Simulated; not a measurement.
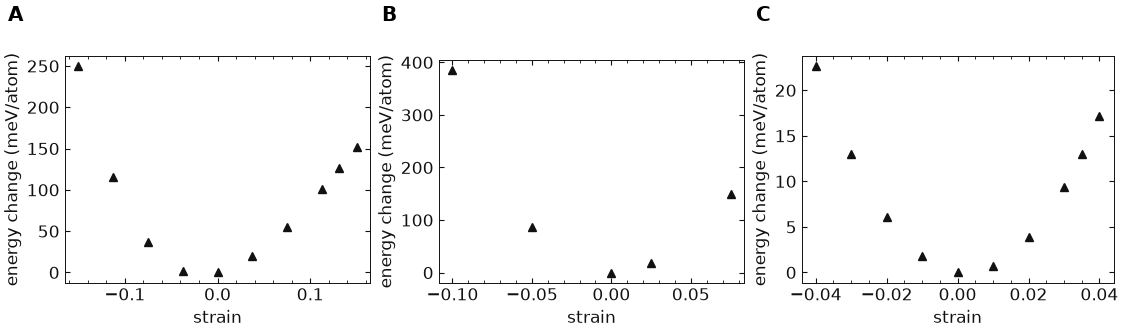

Each panel shows the energy change against strain for one of these solids: Ag, P6_3/mmc (No. 194), 17.8 Å³/atom, strain pattern [0, 0, 1, 0, 0, 0]; AlGaN₂, P-4m2 (No. 115), 10.9 Å³/atom, strain pattern [1, 1, 0, 0, 0, 0]; BAs, F-43m (No. 216), 13.6 Å³/atom, strain pattern [1, 0, 0, 0, 0, 0].

How it was computed, with an electronic-structure code: homogeneous strain of a crystal along one Voigt pattern with engineering shear, fractional coordinates fixed, by plane-wave density functional theory with PAW datasets, free energies less that of the undisturbed cell, pressure positive in compression; scalar-relativistic. Level: r2SCAN, no spin polarisation.

> Match the panels to the solids.

A is Ag (energy change from 0 meV/atom to 250 meV/atom); B is AlGaN₂ (energy change from 0 meV/atom to 385 meV/atom); C is BAs (energy change from 0.00 meV/atom to 22.63 meV/atom).

For Ag, limits of the calculation: reference crystal is not relaxed.

For BAs, limits of the calculation: reference crystal is not relaxed.

Run times: 25 of the runs behind this (r2SCAN single point; inputs of 2 to 4 atoms) needed 16 to 43 s of wall time each (median 27 s), on one thread of Intel Xeon at 2.5 GHz (Skylake/Cascade Lake). The hosts were shared, so the times are rough. The program was a development build.
